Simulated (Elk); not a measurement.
**Single-point calculation, with input and output: AlRh**

System: AlRh (2 atoms in the cell).
Method: DFT, LDA (Perdew-Wang), all-electron APW+lo, Dirac cores, scalar-relativistic bands; ground state, no spin polarisation (Elk 11.2.3 (patched build)).

The structure derives from a Materials Project entry.

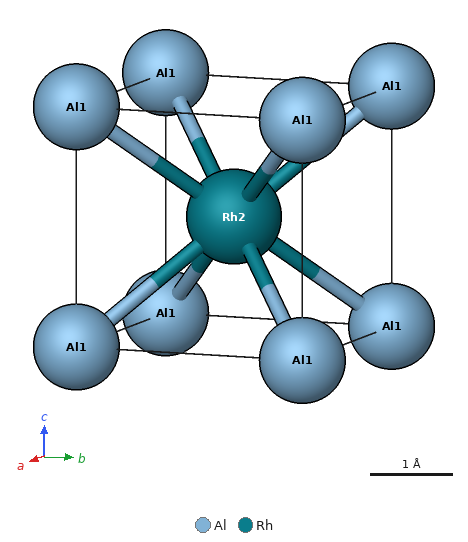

**Figure 1.** The input geometry (ball-and-stick view of the cell of the calculation, seen slightly off an axis; atoms are numbered from 1 in the order of the input). Near neighbours in the crystal (not all of them lie inside the picture): Al has 8 Rh at 2.58 Å; Rh has 8 Al at 2.58 Å.

## Key numbers

| quantity | value |
| --- | --- |
| outcome | converged |
| space group (tolerance 0.01 Å) | Pm-3m (221) |
| total energy | −5022.705274 hartree |
| Fermi energy | 0.400601 hartree |
| hardware | 1 thread of Arm Neoverse V2, 24 GiB of memory available, shared host |
| wall time | 12 s |
| peak memory | 0.06 GiB |

## Remarks

Warnings of the run: core states of species 1 leak from the muffin-tin.

## The input (elk.in)
```
tasks
  0

xctype
  3

rgkmax
  7.5

gmaxvr
  14.0

lmaxapw
  9

lmaxo
  7

lmaxi
  2

nrmtscf
  1.5

lradstp
  4

nempty
  5

epspot
  1e-06

epsengy
  0.0001

maxscl
  150

swidth
  0.002

sppath
  './'

avec
  5.62632405299 0.00000000000 0.00000000000
  0.00000000000 5.62632405299 0.00000000000
  0.00000000000 0.00000000000 5.62632405299

atoms
  2
  'Al.in'
  1
  0.000000000000 0.000000000000 0.000000000000   0.000 0.000 0.000
  'Rh.in'
  1
  0.500000000000 0.500000000000 0.500000000000   0.000 0.000 0.000

ngridk
  10 10 10
```

Command:
```bash
OMP_NUM_THREADS=1 elk
```

## Standard output
```
┌─────────────────────────────────┐
│ Elk code version 11.2.3 started │
└─────────────────────────────────┘

┌──────────────────┐
│ Current task : 0 │
└──────────────────┘

Warning(gndstate): core states of species 1 leak from the muffin-tin :   0.1107254542E-02

┌──────────────────┐
│ Elk code stopped │
└──────────────────┘
```

## INFO.OUT (set-up, first and last loops)
```
┌─────────────────────────┐
│ Elk code version 11.2.3 │
└─────────────────────────┘

All units are atomic (Hartree, Bohr, etc.)

┌─────────────────────────────────────────────────┐
│ Ground-state run starting from atomic densities │
└─────────────────────────────────────────────────┘

Lattice vectors :
   5.626324053       0.000000000       0.000000000
   0.000000000       5.626324053       0.000000000
   0.000000000       0.000000000       5.626324053

Reciprocal lattice vectors :
   1.116747853       0.000000000       0.000000000
   0.000000000       1.116747853       0.000000000
   0.000000000       0.000000000       1.116747853

Unit cell volume      :    178.1042268
Brillouin zone volume :    1.392725023

Muffin-tin inner radius fraction :   0.1000000000E-01

Nuclei treated as point charges

Species : 1 (Al)
 parameters loaded from : Al.in
 name : aluminium
 nuclear charge    :   -13.00000000
 electronic charge :    13.00000000
 atomic mass :    49184.33496
 muffin-tin radius :    2.050000000
 number of radial points in muffin-tin :    597
 inner part over the whole radius :   0.9189371712E-02
 number on inner part of muffin-tin    :    417
 approximate nuclear radius :   0.5839653600E-04
 number of mesh points to nuclear radius :    195
 atomic positions (lattice), magnetic fields (Cartesian) :
  1 :   0.00000000  0.00000000  0.00000000    0.00000000  0.00000000  0.00000000

Species : 2 (Rh)
 parameters loaded from : Rh.in
 name : rhodium
 nuclear charge    :   -45.00000000
 electronic charge :    45.00000000
 atomic mass :    187585.2511
 muffin-tin radius :    2.430000000
 number of radial points in muffin-tin :    897
 inner part over the whole radius :   0.9442010196E-02
 number on inner part of muffin-tin    :    641
 approximate nuclear radius :   0.8524867730E-04
 number of mesh points to nuclear radius :    334
 atomic positions (lattice), magnetic fields (Cartesian) :
  1 :   0.50000000  0.50000000  0.50000000    0.00000000  0.00000000  0.00000000

Total number of atoms per unit cell :    2
Total muffin-tin volume :    96.19151230
 ratio of muffin-tin to unit cell volume :   0.5400855108

Spin treatment :
 spin-unpolarised

Number of Bravais lattice symmetries :   48
Number of crystal symmetries         :   48
Crystal has inversion symmetry
Real symmetric eigensolver will be used

k-point grid :     10    10    10
k-point offset :    0.000000000       0.000000000       0.000000000
k-point set is reduced with full crystal symmetry group
Total number of k-points :       56

Muffin-tin radius times maximum |G+k| :    7.500000000
 using average radius
Maximum |G+k| for APW functions       :    3.348214286
Maximum (1/2)|G+k|²                   :    5.605269452
Maximum |G| for potential and density :    14.00000000
Constant for pseudocharge density :    9
 order of it for each species :   16  16
 order of it for pair densities of each species (exact exchange by exxq0 0: 17) :    9  13
Radial integration step length :    4

G-vector grid sizes :     27    27    27
Number of G-vectors :     8289

Maximum angular momentum used for
 APW functions            :    9
 outer part of muffin-tin :    7
 inner part of muffin-tin :    2

Total nuclear charge    :   -58.00000000
Total core charge       :    32.00000000
Total valence charge    :    26.00000000
Total excess charge     :    0.000000000
Total electronic charge :    58.00000000

Effective Wigner radius, rₛ :   0.9016802167

Number of empty states         :     10
Total number of valence states :     24
Total number of core states    :     32

Third-order local-orbitals added for an l without core states : T
Total number of local-orbitals :     38

Exchange-correlation functional :      3     0     0
 Perdew-Wang/Ceperley-Alder, Phys. Rev. B 45, 13244 (1992)
 gradient requirement :    0
 local density approximation (LDA)

Smearing type :    3
 Fermi-Dirac
Smearing width :   0.2000000000E-02
Effective electronic temperature (K) :    631.5500496

Mixing type :    3
 Broyden mixing, J. Phys. A: Math. Gen. 17, L317 (1984)

Kohn-Sham potential initialised from atomic data

┌──────────────────────────────┐
│ Self-consistent loop started │
└──────────────────────────────┘

┌─────────────────┐
│ Loop number : 1 │
└─────────────────┘

Energies :
 Fermi                       :     0.30700518917320
 sum of occupied eigenvalues :     -2982.4005933565
 electron kinetic            :      5217.3608242192
 core electron kinetic       :      5008.7238415964
 Coulomb                     :     -10088.704784407
 Coulomb potential           :     -8006.0603967828
 nuclear-nuclear             :     -636.58755588863
 electron-nuclear            :     -10915.505230963
 Hartree                     :      1463.3880024445
 Madelung                    :     -6085.6745860159
 xc potential                :     -193.70102079288
 exchange                    :     -146.50180636699
 correlation                 :     -5.2339703295907
 electron entropic           :    -0.16577552778542E-03
 total energy                :     -5023.0799026602

Charges :
 core                        :    32.00000000
 valence                     :    26.00000000
 interstitial                :    3.410295800
 muffin-tins (core leakage)
  species : 1 (Al)
   atom 1                    :    11.14554879     (  0.1173858185E-02)
  species : 2 (Rh)
   atom 1                    :    43.44415541     ( -0.1069991733E-05)
 total in muffin-tins        :    54.58970420
 total calculated charge     :    57.99831038
 total charge                :    58.00000000
 error                       :   0.1689620781E-02

[... loops left out ...]

┌──────────────────┐
│ Loop number : 14 │
└──────────────────┘

Energies :
 Fermi                       :     0.40060079369535
 sum of occupied eigenvalues :     -2978.7863199802
 electron kinetic            :      5223.6662730402
 core electron kinetic       :      5009.1883254380
 Coulomb                     :     -10094.219181738
 Coulomb potential           :     -8000.8242179950
 nuclear-nuclear             :     -636.58755588863
 electron-nuclear            :     -10932.036575264
 Hartree                     :      1474.4049494150
 Madelung                    :     -6093.8070727404
 xc potential                :     -201.62837502540
 exchange                    :     -146.90605235445
 correlation                 :     -5.2461373633176
 electron entropic           :    -0.17597599297503E-03
 total energy                :     -5022.7052743914

Charges :
 core                        :    32.00000000
 valence                     :    26.00000000
 interstitial                :    3.132741163
 muffin-tins (core leakage)
  species : 1 (Al)
   atom 1                    :    11.05718702     (  0.1107254542E-02)
  species : 2 (Rh)
   atom 1                    :    43.81007182     ( -0.1073393108E-05)
 total in muffin-tins        :    54.86725884
 total calculated charge     :    57.99837173
 total charge                :    58.00000000
 error                       :   0.1628272598E-02

┌──────────────────────────────┐
│ Self-consistent loop stopped │
└──────────────────────────────┘

Warning : core states of species 1 leak from the muffin-tin :   0.1107254542E-02

Wrote STATE.OUT
```

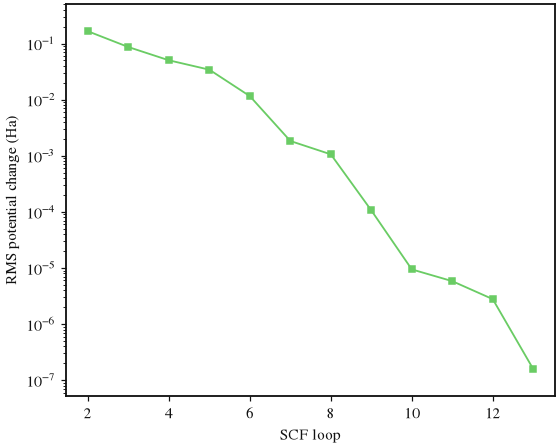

**Figure 2.** Convergence of the self-consistent field: RMS potential change against the SCF loop. The residual falls at every step.
